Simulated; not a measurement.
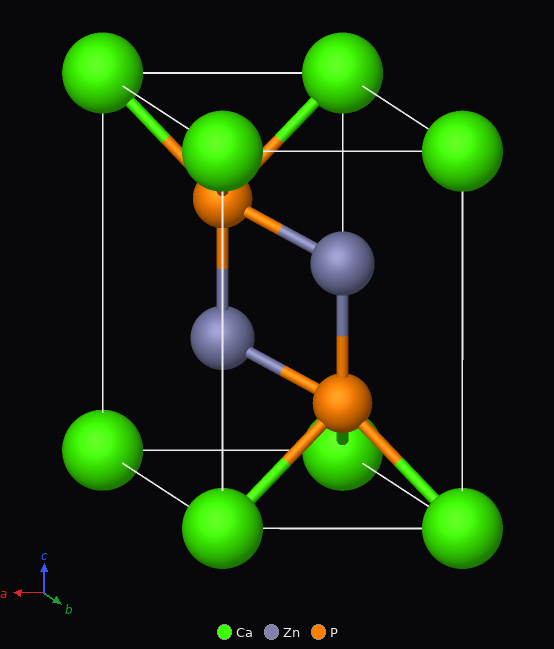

The figure gives a ball-and-stick picture of the atoms, viewed from a general direction. The wireframe shows the conventional unit cell.

Connected in the drawing: Ca–P up to 3.68 Å, P–Zn up to 2.98 Å (cut-off distances).

Question: Work out the formula from the picture.

Answer: CaZn2P2. The cell holds 1 Ca, 2 Zn, 2 P, counting shared atoms by their share.

Question: Identify the Bravais lattice.

Answer: Primitive hexagonal lattice; the crystal system is trigonal.

Question: State the space group and its number.

Answer: P-3m1 (No. 164), with Ca on 1a, Zn on 2d and P on 2d.

Question: How far does the bonding extend?

Answer: With all bonds counted the structure is a three-dimensional framework. Leaving out the bonds to Ca, what remains is ZnP layers parallel to (001).

Starting structure: a structure as deposited in the Crystallography Open Database. Earlier steps of the study may have refined or changed the cell and positions. A calculation with the program used it as input.

Cost: the PBE0 single point behind this (5 atoms in its input) took 23 s on one NVIDIA H100 GPU, with 2 threads of AMD EPYC 7R13 (Zen 3). The host was shared, so the time is rough. The program was a development build.
